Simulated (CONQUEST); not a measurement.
## Run report: SnO$_{2}$, single-point calculation (part 2 of 2)

SnO$_{2}$ (P1, 6 atoms in the cell); Kohn-Sham DFT of a periodic cell, PBE, PseudoDojo NC PBE, no spin polarisation (CONQUEST 1.3); 1×1×1 k-mesh. The structure derives from an entry of the Crystallography Open Database. It belongs to a series of runs on one base structure; here: atoms moved at random by about 0.05 A. The settings are looser than a standard set-up, so the numbers are not reference values.

Geometry of the input (Å; fractional positions):
```
3.1865  0.0000  0.0000
0.0000  4.7380  0.0000
0.0000  0.0000  4.7380
Sn 0.4975  0.5095  0.4986
Sn 0.9982  0.0061  0.0098
O  0.5055  0.1947  0.1926
O  0.0034  0.6992  0.3027
O  0.5099  0.8123  0.7919
O  0.9876  0.3065  0.6915
```

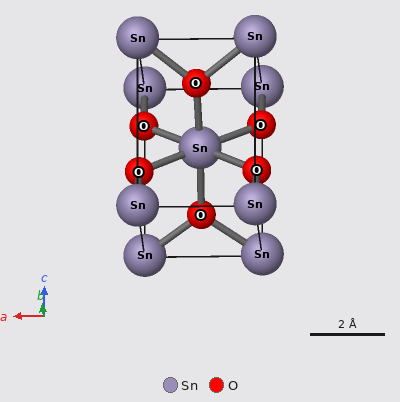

**Figure 1.** The structure as given in the input (ball-and-stick view of the cell of the calculation, seen at an oblique angle).

Log, continued
```
    lateDM:  iteration:  16 Energy:       -34.772213 Ha Residual:     0.120766E-04
    lateDM: R2 is     0.309990E-02
    lateDM: Residual before electron gradient correction:     0.125872E-02
    lateDM: New residual:     0.783070E-05
    lateDM:  iteration:  17 Energy:       -34.772243 Ha Residual:     0.783070E-05
    lateDM: R2 is     0.246192E-02
    lateDM: Residual before electron gradient correction:     0.129913E-02
    lateDM: New residual:     0.466456E-05
    lateDM:  iteration:  18 Energy:       -34.772265 Ha Residual:     0.466456E-05
    lateDM: R2 is     0.192602E-02
    lateDM: Residual before electron gradient correction:     0.131882E-02
    lateDM: New residual:     0.327212E-05
    lateDM:  iteration:  19 Energy:       -34.772275 Ha Residual:     0.327212E-05
    lateDM: R2 is     0.164018E-02
    lateDM: Residual before electron gradient correction:     0.133369E-02
    lateDM: New residual:     0.224060E-05
    lateDM:  iteration:  20 Energy:       -34.772283 Ha Residual:     0.224060E-05
    lateDM: R2 is     0.134425E-02
    lateDM: Residual before electron gradient correction:     0.134999E-02
    lateDM: New residual:     0.149027E-05
    lateDM:  iteration:  21 Energy:       -34.772289 Ha Residual:     0.149027E-05
    lateDM: R2 is     0.110181E-02
    lateDM: Residual before electron gradient correction:     0.136008E-02
    lateDM: New residual:     0.103969E-05
    lateDM:  iteration:  22 Energy:       -34.772293 Ha Residual:     0.103969E-05
    lateDM: R2 is     0.919104E-03
    lateDM: Residual before electron gradient correction:     0.137312E-02
    lateDM: New residual:     0.695610E-06

    lateDM: reached residual of     0.695610E-06 after  22 iterations

          Harris-Foulkes Energy            :      -223.480965257761824 Ha
          (TS=0 as O(N) or entropic contribution is negligible)
          DFT Total Energy                 :      -223.475602380377154 Ha
          Total number of electrons        :        52.000007480148462
    PulayMixSC: Pulay iteration     2 residual:              0.18259E-02

    FindDM: tol:    0.0000010000  number of L iterations:    60

    earlyDM: starting
    earlyDM: iteration:   1 Energy:       -34.917287 Ha Residual:     0.151186E-02
    earlyDM: dE        -0.000005 Ha linearity:         0.010095
    earlyDM: iteration:   2 Energy:       -34.917292 Ha Residual:     0.151001E-02
    earlyDM: transition to lateDM after   2 iterations
    lateDM:  iteration:   1 Energy:       -34.917292 Ha Residual:     0.720655E-04
    lateDM: R2 is     0.843074E-02
    lateDM: Residual before electron gradient correction:     0.143478E-02
    lateDM: New residual:     0.387191E-04
    lateDM:  iteration:   2 Energy:       -34.917543 Ha Residual:     0.387191E-04
    lateDM: R2 is     0.510936E-02
    lateDM: Residual before electron gradient correction:     0.141765E-02
    lateDM: New residual:     0.157403E-04
    lateDM:  iteration:   3 Energy:       -34.917648 Ha Residual:     0.157403E-04
    lateDM: R2 is     0.330194E-02
    lateDM: Residual before electron gradient correction:     0.141525E-02
    lateDM: New residual:     0.926282E-05
    lateDM:  iteration:   4 Energy:       -34.917670 Ha Residual:     0.926282E-05
    lateDM: R2 is     0.269239E-02
    lateDM: Residual before electron gradient correction:     0.141281E-02
    lateDM: New residual:     0.633383E-05
    lateDM:  iteration:   5 Energy:       -34.917683 Ha Residual:     0.633383E-05
    lateDM: R2 is     0.226740E-02
    lateDM: Residual before electron gradient correction:     0.140639E-02
    lateDM: New residual:     0.429144E-05
    lateDM:  iteration:   6 Energy:       -34.917695 Ha Residual:     0.429144E-05
    lateDM: R2 is     0.184478E-02
    lateDM: Residual before electron gradient correction:     0.140661E-02
    lateDM: New residual:     0.272024E-05
    lateDM:  iteration:   7 Energy:       -34.917705 Ha Residual:     0.272024E-05
    lateDM: R2 is     0.142677E-02
    lateDM: Residual before electron gradient correction:     0.140446E-02
    lateDM: New residual:     0.150547E-05
    lateDM:  iteration:   8 Energy:       -34.917712 Ha Residual:     0.150547E-05
    lateDM: R2 is     0.103041E-02
    lateDM: Residual before electron gradient correction:     0.139744E-02
    lateDM: New residual:     0.790897E-06

    lateDM: reached residual of     0.790897E-06 after   8 iterations

          Harris-Foulkes Energy            :      -223.477493078885459 Ha
          (TS=0 as O(N) or entropic contribution is negligible)
          DFT Total Energy                 :      -223.476198527050343 Ha
          Total number of electrons        :        52.000011438110207
    PulayMixSC: Pulay iteration     3 residual:              0.88597E-03

    FindDM: tol:    0.0000010000  number of L iterations:    60

    earlyDM: starting
    earlyDM: iteration:   1 Energy:       -35.006416 Ha Residual:     0.146515E-02
    earlyDM: dE        -0.000004 Ha linearity:         0.010096
    earlyDM: iteration:   2 Energy:       -35.006420 Ha Residual:     0.146422E-02
    earlyDM: transition to lateDM after   2 iterations
    lateDM:  iteration:   1 Energy:       -35.006420 Ha Residual:     0.580922E-04
    lateDM: R2 is     0.757235E-02
    lateDM: Residual before electron gradient correction:     0.143654E-02
    lateDM: New residual:     0.334778E-04
    lateDM:  iteration:   2 Energy:       -35.006620 Ha Residual:     0.334778E-04
    lateDM: R2 is     0.486138E-02
    lateDM: Residual before electron gradient correction:     0.140634E-02
    lateDM: New residual:     0.161604E-04
    lateDM:  iteration:   3 Energy:       -35.006718 Ha Residual:     0.161604E-04
    lateDM: R2 is     0.332792E-02
    lateDM: Residual before electron gradient correction:     0.140219E-02
    lateDM: New residual:     0.878431E-05
    lateDM:  iteration:   4 Energy:       -35.006748 Ha Residual:     0.878431E-05
    lateDM: R2 is     0.257996E-02
    lateDM: Residual before electron gradient correction:     0.140613E-02
    lateDM: New residual:     0.578949E-05
    lateDM:  iteration:   5 Energy:       -35.006761 Ha Residual:     0.578949E-05
    lateDM: R2 is     0.217148E-02
    lateDM: Residual before electron gradient correction:     0.140688E-02
    lateDM: New residual:     0.410520E-05
    lateDM:  iteration:   6 Energy:       -35.006771 Ha Residual:     0.410520E-05
    lateDM: R2 is     0.181858E-02
    lateDM: Residual before electron gradient correction:     0.140931E-02
    lateDM: New residual:     0.256610E-05
    lateDM:  iteration:   7 Energy:       -35.006782 Ha Residual:     0.256610E-05
    lateDM: R2 is     0.139579E-02
    lateDM: Residual before electron gradient correction:     0.141322E-02
    lateDM: New residual:     0.153029E-05
    lateDM:  iteration:   8 Energy:       -35.006788 Ha Residual:     0.153029E-05
    lateDM: R2 is     0.106538E-02
    lateDM: Residual before electron gradient correction:     0.141205E-02
    lateDM: New residual:     0.883424E-06

    lateDM: reached residual of     0.883424E-06 after   8 iterations

          Harris-Foulkes Energy            :      -223.476583996695297 Ha
          (TS=0 as O(N) or entropic contribution is negligible)
          DFT Total Energy                 :      -223.475804934578690 Ha
          Total number of electrons        :        52.000015438855549
    PulayMixSC: Pulay iteration     4 residual:              0.25265E-03

    FindDM: tol:    0.0000010000  number of L iterations:    60

    earlyDM: starting
    earlyDM: iteration:   1 Energy:       -35.013063 Ha Residual:     0.144268E-02
    earlyDM: dE        -0.000002 Ha linearity:         0.010083
    earlyDM: iteration:   2 Energy:       -35.013065 Ha Residual:     0.144245E-02
    earlyDM: transition to lateDM after   2 iterations
    lateDM:  iteration:   1 Energy:       -35.013065 Ha Residual:     0.256030E-04
    lateDM: R2 is     0.502538E-02
    lateDM: Residual before electron gradient correction:     0.144124E-02
    lateDM: New residual:     0.170459E-04
    lateDM:  iteration:   2 Energy:       -35.013135 Ha Residual:     0.170459E-04
    lateDM: R2 is     0.367600E-02
    lateDM: Residual before electron gradient correction:     0.141139E-02
    lateDM: New residual:     0.817489E-05
    lateDM:  iteration:   3 Energy:       -35.013189 Ha Residual:     0.817489E-05
    lateDM: R2 is     0.233499E-02
    lateDM: Residual before electron gradient correction:     0.141989E-02
    lateDM: New residual:     0.399042E-05
    lateDM:  iteration:   4 Energy:       -35.013205 Ha Residual:     0.399042E-05
    lateDM: R2 is     0.167075E-02
    lateDM: Residual before electron gradient correction:     0.141562E-02
    lateDM: New residual:     0.231191E-05
    lateDM:  iteration:   5 Energy:       -35.013211 Ha Residual:     0.231191E-05
    lateDM: R2 is     0.136163E-02
    lateDM: Residual before electron gradient correction:     0.141594E-02
    lateDM: New residual:     0.167705E-05
    lateDM:  iteration:   6 Energy:       -35.013214 Ha Residual:     0.167705E-05
    lateDM: R2 is     0.117029E-02
    lateDM: Residual before electron gradient correction:     0.141592E-02
    lateDM: New residual:     0.106715E-05
    lateDM:  iteration:   7 Energy:       -35.013218 Ha Residual:     0.106715E-05
    lateDM: R2 is     0.900113E-03
    lateDM: Residual before electron gradient correction:     0.142020E-02
    lateDM: New residual:     0.615117E-06

    lateDM: reached residual of     0.615117E-06 after   7 iterations

          Harris-Foulkes Energy            :      -223.476345006202678 Ha
          (TS=0 as O(N) or entropic contribution is negligible)
          DFT Total Energy                 :      -223.476343453892525 Ha
          Total number of electrons        :        52.000015747518006
    PulayMixSC: Pulay iteration     5 residual:              0.13902E-04

    FindDM: tol:    0.0000010000  number of L iterations:    60

    earlyDM: starting
    earlyDM: iteration:   1 Energy:       -35.015205 Ha Residual:     0.142243E-02
    earlyDM: dE        -0.000000 Ha linearity:         0.009752
    earlyDM: iteration:   2 Energy:       -35.015205 Ha Residual:     0.142205E-02
    earlyDM: transition to lateDM after   2 iterations
    lateDM:  iteration:   1 Energy:       -35.015205 Ha Residual:     0.860873E-06
    lateDM: R2 is     0.910654E-03
    lateDM: Residual before electron gradient correction:     0.141910E-02
    lateDM: New residual:     0.697125E-06

    lateDM: reached residual of     0.697125E-06 after   1 iterations

          Harris-Foulkes Energy            :      -223.476344257647384 Ha
          (TS=0 as O(N) or entropic contribution is negligible)
          DFT Total Energy                 :      -223.476344134256323 Ha
          Total number of electrons        :        52.000015821880289
    PulayMixSC: Pulay iteration     6 residual:              0.39412E-05
    PulayMixSC: Reached SCF tolerance of  0.39412E-05 after      6 iterations
      | Number of electrons      =        52.000016
      |* band energy as 2Tr[K.H] =       -35.015205993960258 Ha
      |  screened ion-ion energy =      -170.136737964418217 Ha
      |  Ha correction           =        -1.519431003151537 Ha
      |  XC correction           =       -16.804917473796095 Ha
      |* Harris-Foulkes energy   =      -223.476344257647384 Ha
      |* DFT total energy        =      -223.476344134256323 Ha
      |  estimated accuracy      =        -0.000000123391061 Ha

    force: Forces on atoms (Ha/a0)
    force:  Atom   X              Y              Z
    force:     1  -0.0028952435  -0.0218787676   0.0003497779
    force:     2   0.0154292484  -0.0051525350  -0.0381386236
    force:     3  -0.0102098386   0.0181555736   0.0161368033
    force:     4  -0.0048444500  -0.0047361637  -0.0027894087
    force:     5  -0.0101524576   0.0156228969   0.0217548699
    force:     6   0.0130625075  -0.0014060860   0.0028637451

    force: Maximum force :        0.03813862(Ha/a0) on atom         2 in z direction
    force: Force Residual:        0.02567594 Ha/a0
    force: Total stress:        -40.85806504     1.28839764    -1.22673641 GPa
                             1.28809565   -25.52780593    -0.11219780
                            -1.22826557    -0.11245135   -24.68879447
    force: Average pressure:     30.35822181 GPa

    force: Finished force
    get_E_and_F: Change in energy during last step of electronic optimisation:  0.74856E-06

    BIBLIOGRAPHY: Please consider citing the following references in the conquest.bib file

    CONQUEST:         Bowler2002pt, Miyazaki2004, Nakata2020
    Basis:            Bowler2019
    DM:               Bowler:1999if, Bowler2001, Bowler2010
    Pseudopotentials: Hamann2013, Bowler2019
    XC functional:    Perdew1996

    Warnings written to file Conquest_warnings; please check
```

File coords.dat
```
    6.0216122961     0.0000000000     0.0000000000
    0.0000000000     8.9535223785     0.0000000000
    0.0000000000     0.0000000000     8.9535223785
6
  0.4974570000   0.5095060000   0.4986440000 1 T T T
  0.9982250000   0.0061470000   0.0097630000 1 T T T
  0.5055470000   0.1947060000   0.1925760000 2 T T T
  0.0034190000   0.6992190000   0.3026870000 2 T T T
  0.5098610000   0.8122900000   0.7919310000 2 T T T
  0.9876300000   0.3064930000   0.6915480000 2 T T T
```

Summary

| quantity | value |
| --- | --- |
| outcome | converged |
| space group (tolerance 0.01 Å) | P1 (1) |
| electrons treated | 52 |
| free energy | −6081.1011 eV |
| pressure | 30.36 GPa |
| largest force (length of the vector) | 2.132 eV/Å |
| hardware | 1 thread of Intel Xeon (Sapphire Rapids), 16 GiB of memory available, shared host |

Settings noted for this run: atoms moved at random by about 0.05 A. The settings depart from the standard set-up of this series, which can bear on the numbers. Further notes kept with the run: set_dimensions: S range greater than L ! 15.723098773150 12.000000000000. Points of doubt noted for this run: small atomic basis.
